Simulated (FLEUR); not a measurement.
# Ge: 5 runs along one coordinate

System: Ge (Cmcm, 2 atoms in the cell).
Method: Kohn-Sham DFT of a periodic cell, SCAN, all-electron, no spin polarisation (FLEUR MaX-R8.1 (later development tree)).

The 5 runs differ only in the geometry, by an even scaling of the cell at fixed fractional positions. The structure derives from a Materials Project entry.

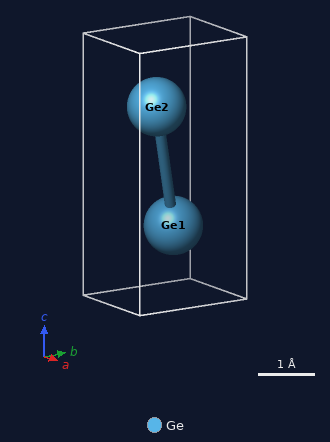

Figure 1. The structure of run 3 (ball-and-stick view of the cell of the calculation, seen slightly off an axis; atoms are numbered from 1 in the order of the input).

**Input of run 3**
```
<?xml version="1.0" encoding="UTF-8" standalone="no"?>
<fleurInput fleurInputVersion="0.39">
   <comment>
      Ge                                                                                                  
   </comment>
   <calculationSetup>
      <cutoffs Kmax="4.1" Gmax="12.7" GmaxXC="12.7" numbands="0"/>
      <scfLoop itmax="80" minDistance="0.0001" maxIterBroyd="30" imix="Anderson" alpha="0.05" precondParam="0.0" spinf="2.0" sdNocoIR="T"/>
      <coreElectrons ctail="F" frcor="F" kcrel="0" coretail_lmax="0"/>
      <xcFunctional name="LibXC" relativisticCorrections="F">
         <LibXCName exchange="mgga_x_scan" correlation="mgga_c_scan"/>
         <AuxGGA exchange="117" correlation="130"/>
      </xcFunctional>
      <magnetism jspins="1"/>
      <soc l_soc="F" theta="0.0" phi="0.0" spav="F"/>
      <expertModes spex="0" secvar="F"/>
      <geometryOptimization l_f="F" forcealpha="1.0" forcemix="BFGS" epsdisp="0.00001" epsforce="0.00001"/>
      <ldaU l_linMix="F" mixParam="0.05" spinf="1.0"/>
   </calculationSetup>
   <cell>
      <bzIntegration valenceElectrons="44.0" mode="hist" fermiSmearingEnergy="0.00183747">
         <kPointListSelection listName="default-1"/>
         <!-- k-points included here -->
         <xi:include xmlns:xi="http://www.w3.org/2001/XInclude" href="kpts.xml"> </xi:include>
      </bzIntegration>
      <!-- symmetry operations included here -->
      <xi:include xmlns:xi="http://www.w3.org/2001/XInclude" href="sym.xml"> </xi:include>
      <bulkLattice scale="1.0000000000">
         <bravaisMatrix>
            <row-1>    2.8120124871599446    -4.9032527412451854     0.0000000000000000</row-1>
            <row-2>    2.8120124871599446     4.9032527412451854     0.0000000000000000</row-2>
            <row-3>    0.0000000000000000     0.0000000000000000     8.9338612709119740</row-3>
         </bravaisMatrix>
      </bulkLattice>
   </cell>
   <atomSpecies>
      <species name="Germanium (Ge)" element="Ge" atomicNumber="32">
         <mtSphere radius="2.48" gridPoints="847" logIncrement="0.015"/>
         <atomicCutoffs lmax="10" lnonsphr="10"/>
         <electronConfig flipSpins="F">
            <coreConfig>(1s1/2) (2s1/2) (2p1/2) (2p3/2)</coreConfig>
            <valenceConfig>(3s1/2) (3p1/2) (3p3/2) (4s1/2) (3d3/2) (3d5/2) (4p1/2) (4p3/2)</valenceConfig>
            <stateOccupation state="(4p1/2)" spinUp="0.333333" spinDown="0.333333"/>
            <stateOccupation state="(4p3/2)" spinUp="0.666667" spinDown="0.666667"/>
         </electronConfig>
         <energyParameters s="4" p="4" d="3" f="4"/>
         <lo type="SCLO" l="0" n="3" eDeriv="0"/>
         <lo type="SCLO" l="1" n="3" eDeriv="0"/>
         <lo type="SCLO" l="1" n="3" eDeriv="1"/>
         <lo type="HELO" l="2" n="4" eDeriv="0"/>
         <lo type="HELO" l="2" n="4" eDeriv="1"/>
         <lo type="SCLO" l="3" n="4" eDeriv="2"/>
      </species>
   </atomSpecies>
   <atomGroups>
      <atomGroup species="Germanium (Ge)">
         <relPos label="                   1">.3334466300 -.3334466300 1.000/4.000</relPos>
         <relPos label="                   2">-.3334466300 .3334466300 -1.000/4.000</relPos>
         <force calculate="T" relaxXYZ="TTT"/>
      </atomGroup>
   </atomGroups>
   <output dos="F" band="F" slice="F">
      <checks vchk="F" cdinf="F"/>
      <bandDOS minEnergy="-.5*Htr" maxEnergy="0.5*Htr" sigma="0.015" storeEVData="T"/>
      <vacuumDOS vacdos="F" integ="F" star="F" nstars="0" locx1="0.0" locy1="0.0" locx2="0.0" locy2="0.0" nstm="0" tworkf="0.0"/>
      <unfoldingBand unfoldBand="F" supercellX="1" supercellY="1" supercellZ="1"/>
      <plotting iplot="0" polar="F">
         <plot TwoD="T" vec1="  1.0  0.0  0.0" vec2="  0.0  1.0  0.0" vec3="  0.0  0.0  1.0" zero="  0.0  0.0  0.0" file="plot"/>
      </plotting>
      <chargeDensitySlicing numkpt="0" minEigenval="0.0" maxEigenval="0.0" nnne="0" pallst="F"/>
      <specialOutput eonly="F"/>
      <moessbauerParams electricFieldGradient="T" isomerShift="T" coreHyperfine="T" valenceHyperfine="T"/>
      <magneticCircularDichroism mcd="F" energyLo="-10.0" energyUp="0.0"/>
   </output>
  <!-- We include the file relax.xml here to enable relaxations (see documentation) -->
  <xi:include xmlns:xi="http://www.w3.org/2001/XInclude" href="relax.xml"> <xi:fallback/> </xi:include>
</fleurInput>
```

Command:
```bash
inpgen -f crystal.txt -profile fastHighL; fleur_MPI
```

Lattice vectors (Å) and fractional positions of run 3:
```
   1.488053   -2.594690    0.000000
   1.488053    2.594690    0.000000
   0.000000    0.000000    4.727596
Ge  0.333447  0.666553  0.250000
Ge  0.666553  0.333447  0.750000
```

Run 2 has the same physical settings and fractional positions; its lattice vectors (Å) are:
```
   1.467942   -2.559622    0.000000
   1.467942    2.559622    0.000000
   0.000000    0.000000    4.663702
```

**Results, with one run withheld**

| run | volume per atom (Å³) | free energy per atom, from the lowest run given (meV) |
| --- | --- | --- |
| 1 | 17.158 | 20.62 |
| 2 | 17.523 | ? |
| 3 | 18.253 | 0.00 |
| 4 | 18.984 | 4.84 |
| 5 | 19.349 | 11.80 |

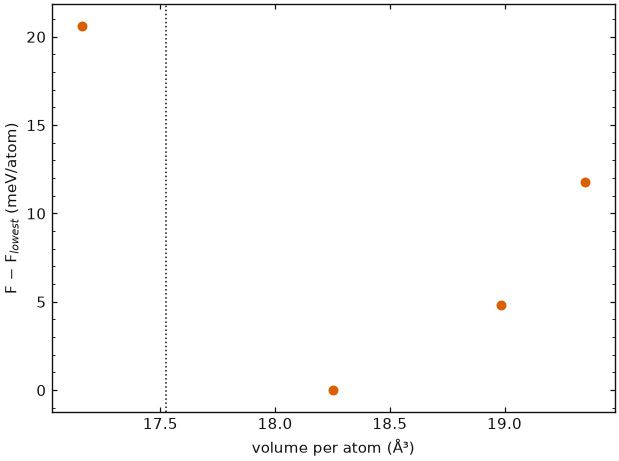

Figure 2. Free energy per atom of the runs given; the dotted line marks run 2.

Estimate the energy of run 2 from the others.

A quadratic polynomial in V^(−2/3) (the Birch–Murnaghan form), fitted to the 4 runs given, misses them by under 0.01 meV per atom. With x = V^(−2/3) − 0.14346 Å⁻², it reads F = −0.084491 − 267.41 x + 4.7868e+05 x² (meV per atom). At run 2 it gives 9.52 meV per atom, and the run itself gives 9.51. The fit has its minimum at 18.350 Å³ per atom, where V d²F/dV² gives 76.8 GPa. Cell shape and fractional positions are held, so this is the stiffness under even scaling; the relaxed bulk modulus wasn't computed.

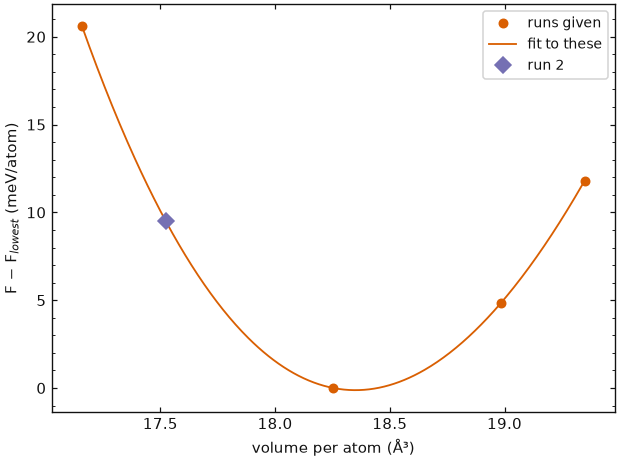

Figure 3. The fit and the withheld run.

**End of the output (run 2)**
```
[...]
The functional 'Perdew, Burke & Ernzerhof' is a correlation functional, it belongs to the 'GGA' family and is defined in the reference(s):
[1] J. P. Perdew, K. Burke, and M. Ernzerhof.,  Phys. Rev. Lett. 77, 3865 (1996)
[2] J. P. Perdew, K. Burke, and M. Ernzerhof.,  Phys. Rev. Lett. 78, 1396 (1997)
 Using same functional for VXC and EXC

 Iteration:    11   Distance:       0.00137715 me/bohr^3
The functional 'Hammer, Hansen, and Norskov' is an exchange functional, it belongs to the 'GGA' family and is defined in the reference(s):
[1] B. Hammer, L. B. Hansen, and J. K. Nørskov.,  Phys. Rev. B 59, 7413 (1999)
The functional 'Perdew, Burke & Ernzerhof' is a correlation functional, it belongs to the 'GGA' family and is defined in the reference(s):
[1] J. P. Perdew, K. Burke, and M. Ernzerhof.,  Phys. Rev. Lett. 77, 3865 (1996)
[2] J. P. Perdew, K. Burke, and M. Ernzerhof.,  Phys. Rev. Lett. 78, 1396 (1997)
 Using same functional for VXC and EXC

 Iteration:    12   Distance:       0.00029774 me/bohr^3
The functional 'Hammer, Hansen, and Norskov' is an exchange functional, it belongs to the 'GGA' family and is defined in the reference(s):
[1] B. Hammer, L. B. Hansen, and J. K. Nørskov.,  Phys. Rev. B 59, 7413 (1999)
The functional 'Perdew, Burke & Ernzerhof' is a correlation functional, it belongs to the 'GGA' family and is defined in the reference(s):
[1] J. P. Perdew, K. Burke, and M. Ernzerhof.,  Phys. Rev. Lett. 77, 3865 (1996)
[2] J. P. Perdew, K. Burke, and M. Ernzerhof.,  Phys. Rev. Lett. 78, 1396 (1997)
 Using same functional for VXC and EXC

 Iteration:    13   Distance:       0.00029840 me/bohr^3
The functional 'Hammer, Hansen, and Norskov' is an exchange functional, it belongs to the 'GGA' family and is defined in the reference(s):
[1] B. Hammer, L. B. Hansen, and J. K. Nørskov.,  Phys. Rev. B 59, 7413 (1999)
The functional 'Perdew, Burke & Ernzerhof' is a correlation functional, it belongs to the 'GGA' family and is defined in the reference(s):
[1] J. P. Perdew, K. Burke, and M. Ernzerhof.,  Phys. Rev. Lett. 77, 3865 (1996)
[2] J. P. Perdew, K. Burke, and M. Ernzerhof.,  Phys. Rev. Lett. 78, 1396 (1997)
 Using same functional for VXC and EXC

 Iteration:    14   Distance:       0.00008300 me/bohr^3

 ********************************************************************
 Run finished successfully
 Stop message:
   all done
 ********************************************************************
```

Cost: 5 timed runs behind this (SCAN equation of state; inputs of 2 atoms) needed 2.2 to 2.8 min of wall time each (median 2.6 min), on one thread of AMD EPYC 7R43 (Zen 3). The hosts were shared with other jobs.
